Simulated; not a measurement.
# Cu (P6_3/mmc): reference runs

Reference runs on Cu: the cell as given and a disturbed copy.

Everything below comes from runs of the program. Logs are shortened: lines on timing, memory, paths and dates and some standing lists are left out, and cuts for length are marked.

### 1 Starting point

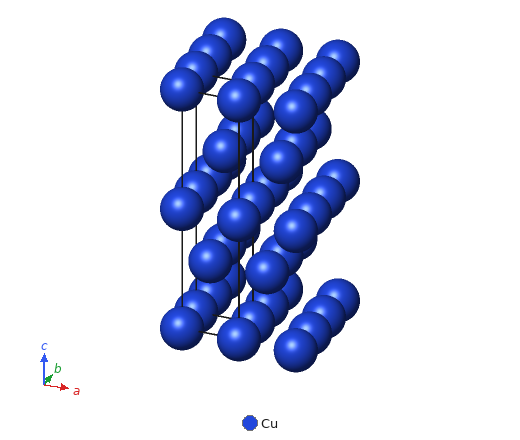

The structure, seen slightly off an axis (copper blue).

This isn't the form of Cu at room conditions, which is fcc.

### 2 Single point, PBE

Input file input.yaml:

```yaml
crystal:
  lattice:
    - [2.5307640267, 0.0, 0.0]
    - [-1.2653820134, 2.1917059381, 0.0]
    - [0.0, 0.0, 8.26181508]
  atoms:
    - { symbol: Cu, position: [0.6666666667, 0.3333333333, 0.75] }
    - { symbol: Cu, position: [0.0, 0.0, 0.5] }
    - { symbol: Cu, position: [0.3333333333, 0.6666666667, 0.25] }
    - { symbol: Cu, position: [0.0, 0.0, 0.0] }
hamiltonian:
  xc: pbe
  pseudopotentials: { kind: paw }
kpoints:
  mp_grid: { grid: [12, 12, 4] }
scf:
  occupations: { method: fermi_dirac, width: 0.05 }
output:
  forces: true
  stress: true
  eigenvalues: true
  write_density: true
  write_potential: true
  elf: true
  volumetric_format: npy
```

Potentials or basis: built-in PAW.

Launch:

```
dft run input.yaml --threads 2 --pin off --max-ram 5120MiB --backend cpu --events-out ev --progress --plain --runs-dir out
```

Standard output:

```text
Warning: RAYON_NUM_THREADS=2 ignored (pool sized by the plan → 2); use --threads N
Engine: dft, aarch64-unknown-linux-gnu
Pseudopotentials: kind: paw
Pseudopotential: Cu, paw, valence charge 19, recommended cutoff 420 eV (normal), Cu.paw
Functional definition: PBE
  parameter kappa = 0.804
  parameter beta = 0.06672455060314922
  exchange = pbe_x(kappa = kappa, mu = beta*pi^2/3)
  correlation = pbe_c(beta = beta)
Crystal: 4 atoms, lattice volume = 45.826 Å³
Basis set: ecut = 420 eV, 909 PW (Γ), exchange–correlation on 36×36×120 points (8 copies of the dense FFT grid, shifted against one another)
Bands: 46, of which v1, the nominal top of the filled ones, is band 38 counted from 1 (37 counted from 0)
Symmetry: 24 space group operations
Space group: P63/mmc (ITA 194), of the structure as read, at distance tolerance 3.6e-5 Å
k-points: 57 of 576
Non-local potential: Cu, projectors of the file, l = 0: 3, l = 1: 2, l = 2: 3, l = 3: 1
PAW form: soft (Blöchl's): semilocal exchange-correlation on the pseudo side does not see the compensation charge
PAW one-centre angular grid: Cu, 590 points (default); XC on 64 Gauss nodes
Initial density: superposition of atomic densities (neutral atoms: chi_scale 0, normalization atom), corrected by the library's trained network
Initial wavefunctions: pseudopotential atomic-orbital guess
Functional: x = pbe(κ = 0.804, μ = 0.2195149727645171), c = pbe(β = 0.06672455060314922)
SCF iter   1: F=—  HF=-26500.633372 eV  |F-HF|=—  |Δ(HF+E_count)|=         —  Δρ=1.81e-3  dr2=1.36e-3  ethr=1.77e-3  ⟨swp⟩=5.5  Hψ=8419  notcnv=0  defer=65
preconditioner: auto → Kerker (q_TF=auto, 2.968 Å⁻¹)  [metal: Δε(μ)=0.125 eV  Ē_g=11.115 eV  σ=0.050 eV  W_gap=0.50  n_scr=24 (ndim 8)  ℏωp=36.4 eV  f_vac=0.000  D(μ)=1.66/eV (n_scr^D=6)]
SCF iter   2: F=—  HF=-26500.633756 eV  |F-HF|=—  |Δ(HF+E_count)|=   3.84e-4  Δρ=8.65e-4  dr2=4.01e-4  ethr=1.79e-6  ⟨swp⟩=2.2  Hψ=4797  notcnv=0  defer=81
SCF iter   3: F=—  HF=-26500.633792 eV  |F-HF|=—  |Δ(HF+E_count)|=   3.55e-5  Δρ=5.67e-4  dr2=2.00e-4  ethr=5.28e-7  ⟨swp⟩=2.5  Hψ=3793  notcnv=0  defer=81
SCF iter   4: F=—  HF=-26500.633765 eV  |F-HF|=—  |Δ(HF+E_count)|=   2.66e-5  Δρ=1.19e-4  dr2=1.53e-5  ethr=2.63e-7  ⟨swp⟩=1.6  Hψ=2727  notcnv=0  defer=81
SCF iter   5: F=—  HF=-26500.633790 eV  |F-HF|=—  |Δ(HF+E_count)|=   2.51e-5  Δρ=9.40e-5  dr2=2.85e-6  ethr=2.01e-8  ⟨swp⟩=2.1  Hψ=3620  notcnv=0  defer=81
SCF iter   6: F=—  HF=-26500.633789 eV  |F-HF|=—  |Δ(HF+E_count)|=   8.08e-7  Δρ=3.71e-5  dr2=3.62e-7  ethr=3.74e-9  ⟨swp⟩=2.1  Hψ=3770  notcnv=0  defer=81
SCF iter   7: F=-26500.633789 eV  HF=-26500.633789 eV  |F-HF|=2.22e-8  |Δ(HF+E_count)|=   2.14e-8  Δρ=7.44e-6  dr2=3.90e-8  ethr=1.32e-10  ⟨swp⟩=11.0  Hψ=17856  notcnv=0
SCF 1 converged in 7 iterations: F = -26500.633789 eV  dr2 = 3.90e-8
SCF converged after 7 iterations
Free energy (F): -26500.633789 eV
Harris-Foulkes:  -26500.633789 eV  (|F-HF|=2.22e-8)
Internal energy: -26500.620665 eV  (E = F + TS)
E sigma→0 (E₀):  -26500.627227 eV
Entropy (-TS):   -0.013124 eV (-3.281 meV/atom)
Fermi energy:    17.358661 eV
--- Per-component energies (eV) ---
  E_band       = -1392.967880
  E_kinetic    = 1201.475808
  E_local      = -15976.987647  (includes V_loc(G=0)·N_el)
  E_nonlocal   = 1557.637738
  E_hartree    = 7046.328752
  E_xc         = -359.490970
  E_vxc        = -464.012105  (∫ρ·V_xc dr)
  E_paw        = -6649.607638  (= ΣΔE_a)
  E_vpaw       = -1803.744339  (= ΣTr[D̂ρ^β])
  E_aug_tail   = 0.001115  (compensation charges beyond the density's cutoff)
  E_ewald      = -13319.977822
  E_smearing   = -0.013124  (= −TS)
  E_closure    = -0.000000  (closes the sum)
  Σ components = -26500.633789   (vs F -26500.633789, Δ=0.00e0)
--- Forces (eV/Å), atoms counted from 1 ---
  atom   1  Cu    -0.00000000    -0.00000000     0.00000000
  atom   2  Cu     0.00000000     0.00000000     0.00000000
  atom   3  Cu     0.00000000     0.00000000     0.00000000
  atom   4  Cu     0.00000000    -0.00000000     0.00000000
  max |Σ_I F_I| component: 2.31e-18 eV/Å
--- Stress (GPa, compression-positive) ---
        7.009293       0.000000       0.000000
        0.000000       7.009293       0.000000
        0.000000       0.000000       6.533643
  P = ⅓ Tr σ = 6.8507 GPa (68.507 kbar)
--- Band table (eV; the first three rows and the last of 57) ---
  k-point 0: bands = ["-95.2192", "-95.2163", "-95.1973", "-95.1945", "-52.6430", "-52.5898", "-52.5743", "-52.5406", "-52.5406", "-52.5372", "-52.5372", "-52.5208", "-52.5164", "-52.5164", "-52.5129", "-52.5129", "7.7872", "9.9502", "9.9650", "12.1691", "14.0664", "14.0686", "14.3140", "14.3140", "14.3166", "14.3166", "14.3353", "14.5178", "14.5178", "14.5387", "14.5387", "15.0432", "15.0432", "15.3064", "15.3064", "15.4704", "15.4704", "15.7743", "15.7743", "16.2954", "21.3493", "30.1159", "30.1170", "38.8556", "39.5626", "39.6156"]
  k-point 1: bands = ["-95.2188", "-95.2168", "-95.1969", "-95.1948", "-52.6384", "-52.6065", "-52.5576", "-52.5402", "-52.5402", "-52.5378", "-52.5378", "-52.5253", "-52.5158", "-52.5158", "-52.5134", "-52.5134", "7.9330", "9.0570", "10.9326", "12.0779", "14.1219", "14.1892", "14.3045", "14.3338", "14.3338", "14.3394", "14.3394", "14.4852", "14.4852", "14.5051", "14.5051", "15.0841", "15.0841", "15.2583", "15.2583", "15.5356", "15.5356", "15.6823", "15.7400", "15.7400", "22.3318", "27.1594", "33.2756", "38.9395", "39.2421", "39.7279"]
  k-point 2: bands = ["-95.2178", "-95.2178", "-95.1958", "-95.1958", "-52.6255", "-52.6255", "-52.5390", "-52.5390", "-52.5390", "-52.5390", "-52.5384", "-52.5384", "-52.5145", "-52.5145", "-52.5145", "-52.5145", "8.3639", "8.3639", "11.7070", "11.7070", "14.2224", "14.2224", "14.3711", "14.3711", "14.3711", "14.3711", "14.4496", "14.4496", "14.4496", "14.4496", "14.7193", "14.7193", "15.1712", "15.1712", "15.1712", "15.1712", "15.6488", "15.6488", "15.6488", "15.6488", "24.4945", "24.4945", "36.5492", "36.5492", "39.1780", "39.1780"]
  k-point 56: bands = ["-95.2045", "-95.2045", "-95.1855", "-95.1855", "-52.6167", "-52.6167", "-52.6033", "-52.6033", "-52.6018", "-52.6018", "-52.5782", "-52.5782", "-52.5549", "-52.5549", "-52.5495", "-52.5495", "13.2273", "13.2273", "13.3233", "13.3233", "13.3842", "13.3842", "13.5097", "13.5097", "14.0924", "14.0924", "14.1248", "14.1248", "14.9012", "14.9012", "15.2164", "15.2164", "15.6705", "15.6705", "15.7678", "15.7678", "20.8388", "20.8388", "21.1542", "21.1542", "21.6251", "21.6251", "24.7524", "24.7524", "25.9809", "25.9809"]
```

It took 3.5 s on 2 threads of Arm Neoverse V2, shared host; peak memory 0.38 GiB.

What came out:

```yaml
Free_energy: -26500.6338 eV
Pressure: 6.9 GPa
Band_gap_on_the_k_mesh: none (metal or under the smearing width)
```

Levels at points of the mesh, in eV from the Fermi level:
```
             k point  band 34  band 35  band 36  band 37  band 38  band 39  band 40  band 41  band 42  band 43
  (0.00, 0.00, 0.00)    -2.05    -2.05    -1.89    -1.89    -1.58    -1.58    -1.06     3.99    12.76    12.76
 (0.00, 0.00, -0.50)    -2.19    -2.19    -2.19    -1.71    -1.71    -1.71    -1.71     7.14     7.14    19.19
 (0.00, -0.50, 0.00)    -1.45    -1.44    -1.42    -0.63     0.40     1.06     1.63     4.80     4.82     8.70
(0.00, -0.50, -0.50)    -1.53    -1.45    -1.45     0.10     0.10     1.43     1.43     5.29     5.29     7.17
```

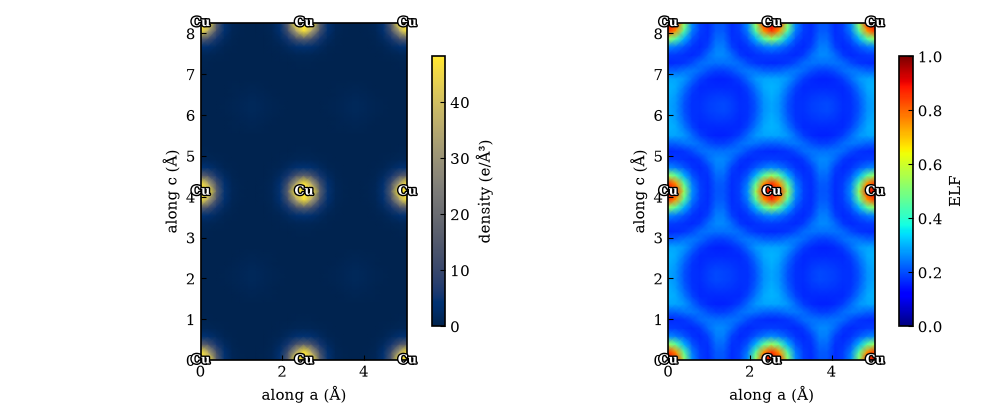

Density (left) and ELF (right) in the ac plane at y = 0.000 (fractional), which holds Cu. Only atoms in the plane are labelled; the density scale stops at 48.16 e/Å³. Both are smooth PAW fields of the valence electrons: close to the nuclei they are not physical.

### 3 Single point, PBE (atoms moved at random, drawn with an rms of 0.05 Å)

Input file input.yaml:

```yaml
crystal:
  lattice:
    - [2.5307640267, 0.0, 0.0]
    - [-1.2653820134, 2.1917059381, 0.0]
    - [0.0, 0.0, 8.26181508]
  atoms:
    - { symbol: Cu, position: [0.657425, 0.335402, 0.752234] }
    - { symbol: Cu, position: [0.014158, 0.017133, 0.504896] }
    - { symbol: Cu, position: [0.304836, 0.648069, 0.244955] }
    - { symbol: Cu, position: [0.006785, 0.016305, 0.004727] }
hamiltonian:
  xc: pbe
  pseudopotentials: { kind: paw }
kpoints:
  mp_grid: { grid: [12, 12, 4] }
scf:
  occupations: { method: fermi_dirac, width: 0.05 }
output:
  forces: true
  stress: true
  eigenvalues: true
```

Potentials or basis: built-in PAW.

Launch:

```
dft run input.yaml --threads 2 --pin off --max-ram 5120MiB --backend cpu --events-out ev --progress --plain --runs-dir out
```

Standard output:

```text
Warning: RAYON_NUM_THREADS=2 ignored (pool sized by the plan → 2); use --threads N
Engine: dft, aarch64-unknown-linux-gnu
Pseudopotentials: kind: paw
Pseudopotential: Cu, paw, valence charge 19, recommended cutoff 420 eV (normal), Cu.paw
Functional definition: PBE
  parameter kappa = 0.804
  parameter beta = 0.06672455060314922
  exchange = pbe_x(kappa = kappa, mu = beta*pi^2/3)
  correlation = pbe_c(beta = beta)
Crystal: 4 atoms, lattice volume = 45.826 Å³
Basis set: ecut = 420 eV, 909 PW (Γ), exchange–correlation on 36×36×120 points (8 copies of the dense FFT grid, shifted against one another)
Bands: 46, of which v1, the nominal top of the filled ones, is band 38 counted from 1 (37 counted from 0)
Symmetry: 1 space group operations
Space group: P1 (ITA 1), of the structure as read, at distance tolerance 3.6e-5 Å
k-points: 292 of 576 (time reversal used)
Non-local potential: Cu, projectors of the file, l = 0: 3, l = 1: 2, l = 2: 3, l = 3: 1
PAW form: soft (Blöchl's): semilocal exchange-correlation on the pseudo side does not see the compensation charge
PAW one-centre angular grid: Cu, 590 points (default); XC on 64 Gauss nodes
Initial density: superposition of atomic densities (neutral atoms: chi_scale 0, normalization atom), corrected by the library's trained network
Initial wavefunctions: pseudopotential atomic-orbital guess
Functional: x = pbe(κ = 0.804, μ = 0.2195149727645171), c = pbe(β = 0.06672455060314922)
SCF iter   1: F=—  HF=-26500.594557 eV  |F-HF|=—  |Δ(HF+E_count)|=         —  Δρ=1.83e-3  dr2=1.33e-3  ethr=1.77e-3  ⟨swp⟩=5.4  Hψ=42586  notcnv=0  defer=391
preconditioner: auto → Kerker (q_TF=auto, 2.968 Å⁻¹)  [metal: Δε(μ)=0.006 eV  Ē_g=11.103 eV  σ=0.050 eV  W_gap=0.03  n_scr=24 (ndim 8)  ℏωp=36.4 eV  f_vac=0.000  D(μ)=1.58/eV (n_scr^D=6)]
SCF iter   2: F=—  HF=-26500.594983 eV  |F-HF|=—  |Δ(HF+E_count)|=   4.26e-4  Δρ=8.78e-4  dr2=3.96e-4  ethr=1.75e-6  ⟨swp⟩=2.2  Hψ=23970  notcnv=0  defer=447
SCF iter   3: F=—  HF=-26500.595024 eV  |F-HF|=—  |Δ(HF+E_count)|=   4.04e-5  Δρ=5.57e-4  dr2=1.90e-4  ethr=5.21e-7  ⟨swp⟩=2.7  Hψ=21121  notcnv=0  defer=447
SCF iter   4: F=—  HF=-26500.594997 eV  |F-HF|=—  |Δ(HF+E_count)|=   2.62e-5  Δρ=1.18e-4  dr2=1.67e-5  ethr=2.50e-7  ⟨swp⟩=1.5  Hψ=13985  notcnv=0  defer=447
SCF iter   5: F=—  HF=-26500.594997 eV  |F-HF|=—  |Δ(HF+E_count)|=   8.86e-7  Δρ=8.75e-5  dr2=2.71e-6  ethr=2.19e-8  ⟨swp⟩=2.2  Hψ=18305  notcnv=0  defer=447
SCF iter   6: F=—  HF=-26500.594996 eV  |F-HF|=—  |Δ(HF+E_count)|=   6.84e-7  Δρ=3.71e-5  dr2=3.87e-7  ethr=3.56e-9  ⟨swp⟩=2.0  Hψ=18942  notcnv=0  defer=447
SCF iter   7: F=-26500.594996 eV  HF=-26500.594996 eV  |F-HF|=2.30e-8  |Δ(HF+E_count)|=   4.57e-8  Δρ=7.75e-6  dr2=4.12e-8  ethr=1.32e-10  ⟨swp⟩=7.5  Hψ=60184  notcnv=0
SCF 1 converged in 7 iterations: F = -26500.594996 eV  dr2 = 4.12e-8
SCF converged after 7 iterations
Free energy (F): -26500.594996 eV
Harris-Foulkes:  -26500.594996 eV  (|F-HF|=2.30e-8)
Internal energy: -26500.582345 eV  (E = F + TS)
E sigma→0 (E₀):  -26500.588670 eV
Entropy (-TS):   -0.012651 eV (-3.163 meV/atom)
Fermi energy:    17.360385 eV
--- Per-component energies (eV) ---
  E_band       = -1393.200339
  E_kinetic    = 1201.600318
  E_local      = -16001.774747  (includes V_loc(G=0)·N_el)
  E_nonlocal   = 1557.719094
  E_hartree    = 7058.554988
  E_xc         = -359.532028
  E_vxc        = -464.068034  (∫ρ·V_xc dr)
  E_paw        = -6649.638881  (= ΣΔE_a)
  E_vpaw       = -1803.794420  (= ΣTr[D̂ρ^β])
  E_aug_tail   = 0.001080  (compensation charges beyond the density's cutoff)
  E_ewald      = -13307.512170
  E_smearing   = -0.012651  (= −TS)
  E_closure    = -0.000000  (closes the sum)
  Σ components = -26500.594996   (vs F -26500.594996, Δ=0.00e0)
--- Forces (eV/Å), atoms counted from 1 ---
  atom   1  Cu     0.05041676     0.04375925     0.17378441
  atom   2  Cu    -0.06228622    -0.06895099    -0.38935709
  atom   3  Cu     0.06301839     0.13221184     0.71217539
  atom   4  Cu    -0.05116478    -0.10703944    -0.49659711
  max |Σ_I F_I| component: 1.93e-5 eV/Å
--- Stress (GPa, compression-positive) ---
        6.937246      -0.167814       0.197253
       -0.167814       7.599150       0.316149
        0.197253       0.316149       7.413593
  P = ⅓ Tr σ = 7.3167 GPa (73.167 kbar)
--- Band table (eV; the first three rows and the last of 292) ---
  k-point 0: bands = ["-95.2442", "-95.2025", "-95.1999", "-95.1903", "-52.6608", "-52.5902", "-52.5724", "-52.5643", "-52.5587", "-52.5272", "-52.5243", "-52.5196", "-52.5182", "-52.5154", "-52.5113", "-52.5106", "7.7819", "9.8467", "10.0694", "12.1618", "13.9739", "14.1396", "14.2943", "14.2992", "14.3017", "14.3161", "14.3373", "14.4998", "14.5045", "14.5504", "14.5585", "15.0059", "15.0527", "15.3086", "15.3170", "15.4726", "15.4872", "15.7547", "15.7951", "16.3101", "21.3340", "29.7939", "30.4433", "38.8439", "39.5276", "39.5771"]
  k-point 1: bands = ["-95.2442", "-95.2028", "-95.1994", "-95.1903", "-52.6588", "-52.6020", "-52.5647", "-52.5596", "-52.5578", "-52.5274", "-52.5245", "-52.5218", "-52.5193", "-52.5150", "-52.5115", "-52.5107", "7.9262", "9.0536", "10.9369", "12.0716", "14.0573", "14.2255", "14.2818", "14.3089", "14.3163", "14.3437", "14.3518", "14.4653", "14.4726", "14.5209", "14.5305", "15.0448", "15.0895", "15.2590", "15.2827", "15.5311", "15.5376", "15.6961", "15.7297", "15.7646", "22.3167", "27.1461", "33.2933", "38.9197", "39.2393", "39.6494"]
  k-point 2: bands = ["-95.2442", "-95.2031", "-95.1991", "-95.1904", "-52.6564", "-52.6098", "-52.5645", "-52.5588", "-52.5474", "-52.5286", "-52.5267", "-52.5245", "-52.5190", "-52.5146", "-52.5118", "-52.5108", "8.2959", "8.4243", "11.7005", "11.7082", "14.1774", "14.2194", "14.3289", "14.3316", "14.3938", "14.3956", "14.4053", "14.4154", "14.4789", "14.4864", "14.7017", "14.7754", "15.1008", "15.1410", "15.2034", "15.2380", "15.5876", "15.6141", "15.6883", "15.7114", "24.3351", "24.6327", "36.3911", "36.7391", "39.0918", "39.2006"]
  k-point 291: bands = ["-95.2327", "-95.1916", "-95.1878", "-95.1826", "-52.6611", "-52.6425", "-52.6211", "-52.6148", "-52.5881", "-52.5858", "-52.5626", "-52.5553", "-52.5496", "-52.5395", "-52.5355", "-52.5318", "12.3545", "12.4457", "12.5186", "12.6152", "12.9892", "13.0781", "13.9768", "14.0269", "14.4455", "14.5457", "14.8628", "14.8895", "15.1000", "15.1643", "15.5635", "15.6026", "15.8070", "15.8409", "15.9095", "15.9111", "17.4244", "17.4832", "18.7704", "18.8147", "22.5981", "22.7023", "24.5147", "24.5382", "30.4341", "30.4664"]
```

It took 21 s on 2 threads of Arm Neoverse V2, shared host; peak memory 0.64 GiB.

Results:

| Property | Result |
| --- | --- |
| Free energy | -26500.5950 eV |
| Pressure | 7.3 GPa |
| Largest force | 0.727 eV/Å |
| Band gap on the k mesh | none (metal or under the smearing width) |

Forces on the atoms (eV/Å):
```
Cu   0.050  0.044  0.174
Cu  -0.062 -0.069 -0.389
Cu   0.063  0.132  0.712
Cu  -0.051 -0.107 -0.497
```

Stress tensor (GPa, compression positive):
```
 6.94 -0.17  0.20
-0.17  7.60  0.32
 0.20  0.32  7.41
```

Levels at points of the mesh, in eV from the Fermi level:
```csv
k point,band 36,band 37,band 38,band 39,band 40,band 41
"(0.00, 0.00, 0.00)",-1.89,-1.87,-1.61,-1.57,-1.05,3.97
"(0.00, 0.00, -0.50)",-2.12,-1.77,-1.75,-1.67,-1.65,6.97
"(0.00, -0.50, 0.00)",-1.44,-0.56,0.36,1.00,1.59,4.83
"(0.00, -0.50, -0.50)",-1.44,-0.01,0.24,1.24,1.49,5.32
"(-0.50, 0.00, 0.00)",-1.44,-0.64,0.47,1.04,1.73,4.68
"(-0.50, 0.00, -0.50)",-1.44,-0.06,0.22,1.35,1.63,5.12
"(-0.50, -0.50, 0.00)",-1.42,-0.63,0.40,1.06,1.63,4.76
"(-0.50, -0.50, -0.50)",-1.45,0.06,0.12,1.41,1.45,5.24
```
